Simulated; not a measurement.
Consider GeSb4Te7.

Input file:

```
crystal:
  lattice:
    - [4.1732583664, 0.0, 0.0]
    - [-2.0866291832, 3.6141477618, 0.0]
    - [0.0, 0.0, 22.8306130365]
  atoms:
    - { symbol: Ge, position: [0.0, 0.0, 0.5] }
    - { symbol: Sb, position: [0.6666666667, 0.3333333333, 0.9152853076] }
    - { symbol: Sb, position: [0.3333333333, 0.6666666667, 0.3433256096] }
    - { symbol: Sb, position: [0.3333333333, 0.6666666667, 0.0847146924] }
    - { symbol: Sb, position: [0.6666666667, 0.3333333333, 0.6566743904] }
    - { symbol: Te, position: [0.3333333333, 0.6666666667, 0.8406940744] }
    - { symbol: Te, position: [0.6666666667, 0.3333333333, 0.1593059256] }
    - { symbol: Te, position: [0.0, 0.0, 0.7310713354] }
    - { symbol: Te, position: [0.6666666667, 0.3333333333, 0.4288012732] }
    - { symbol: Te, position: [0.3333333333, 0.6666666667, 0.5711987268] }
    - { symbol: Te, position: [0.0, 0.0, 0.0] }
    - { symbol: Te, position: [0.0, 0.0, 0.2689286646] }
basis:
  ecutwfc: 420
kpoints:
  mp_grid: { grid: [12, 12, 2] }
hamiltonian:
  xc: pbesol
scf:
  occupations: { method: gaussian, width: 0.1 }
output:
  forces: true
  stress: true
  eigenvalues: true
  write_density: true
  write_potential: true
  elf: true
  volumetric_format: npy
relax:
  adjacent_minimum: "off"
  f_tol: 0.01
  max_steps: 30
  cell: { stress_tol: 0.1, fix: [volume] }
```

Launched as:

```sh
dft run input.yaml --threads 4 --pin off --max-ram 10240MiB --backend cpu --events-out ev --progress --plain --runs-dir out
```

Below, planes, directions and counts refer to the conventional cell (a = 4.18 Å, b = 4.18 Å, c = 22.79 Å, α = 90.00°, β = 90.00°, γ = 120.00°).

The fields are those of the run's last geometry, not of the input's.

Space group P-3m1; a structure from a database of computed crystals, not necessarily the ambient phase; changed on purpose from its base cell (volume × 0.94, shape and atoms relaxed); computed pressure about 3 GPa in this cell.

Method: DFT PBEsol, scalar-relativistic, plane waves, PAW.

**What can the converged valence pseudo-density and electron localisation function tell about the bonding?**

Ge–Te (2.91 Å): the density is about 0.29 e/Å³ at the midpoint; the ELF peaks at about 0.65 in the valence shell of Te, 1.3 Å from its nucleus, and is about 0.55 at the midpoint.
Sb–Te (2.96 Å): the density is about 0.33 e/Å³ at the midpoint; the ELF peaks at about 0.65 in the valence shell of Te, 1.3 Å from its nucleus, and is about 0.60 at the midpoint.
Sb–Te (3.10 Å): the density is about 0.26 e/Å³ at the midpoint; the ELF peaks at about 0.60 in the valence shell of Te, 1.2 Å from its nucleus, and is about 0.50 at the midpoint.

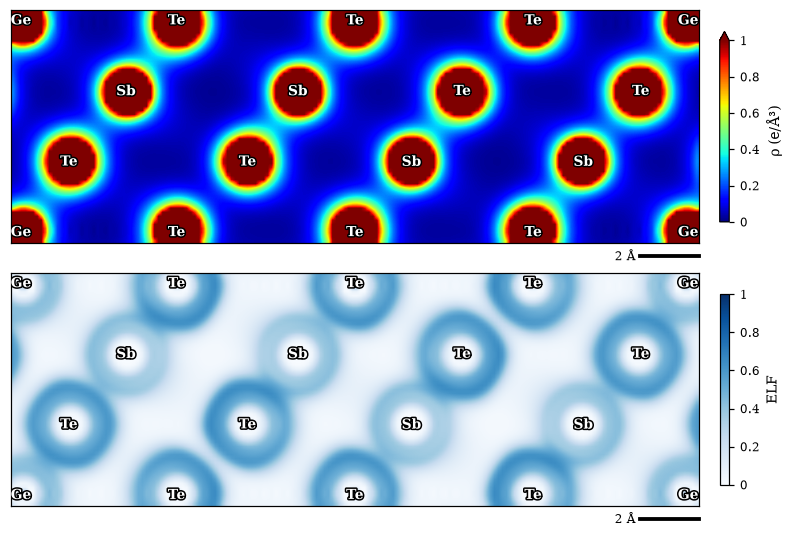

Computed valence pseudo-density and electron localisation function on the (110) plane of the conventional cell, in this order. 

The density is the valence pseudo-density of a PAW calculation; it isn't the true density close to the nuclei.
